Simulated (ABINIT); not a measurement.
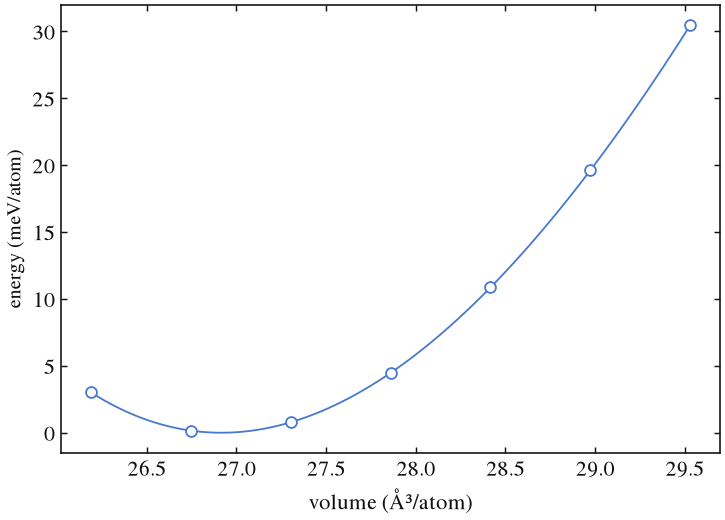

The plot gives the computed energy against volume.

Computed with ABINIT 10.8.3: plane-wave DFT, no spin polarisation; energies at scaled volumes of the given cell, shape and fractions fixed, counted from the fit's minimum, third-order Birch-Murnaghan fit. Level: PBE with D3(BJ).

For which of these solids was it computed?
A. HgS, F-43m (No. 216)
B. NbC, Fm-3m (No. 225)
C. CuI, F-43m (No. 216)

C, CuI: energy from 0.13 meV/atom to 30.46 meV/atom, V0 26.92 Å³/atom, B0 46.5 GPa. The others give: NbC, energy from 0.35 meV/atom to 54.18 meV/atom, V0 11 Å³/atom, B0 316 GPa; HgS, energy from 0.10 meV/atom to 47.64 meV/atom, V0 25.94 Å³/atom, B0 56.8 GPa.

For CuI, limits of the calculation: pressures at fixed basis lie under the slope of the energies.

For HgS, limits of the calculation: pressures at fixed basis lie under the slope of the energies; spin-orbit coupling left out, heavy elements.

For NbC, limits of the calculation: pressures at fixed basis lie under the slope of the energies.

Run times: 3 timed runs behind this (PBE+D3(BJ) equation of state; inputs of 2 atoms) took 80 s to 3.9 min of wall time each, on one thread of Arm Neoverse V1 or Arm Neoverse V2. Launch command: `abinit run.abi > log 2>&1`. The hosts were shared, so the times are rough.
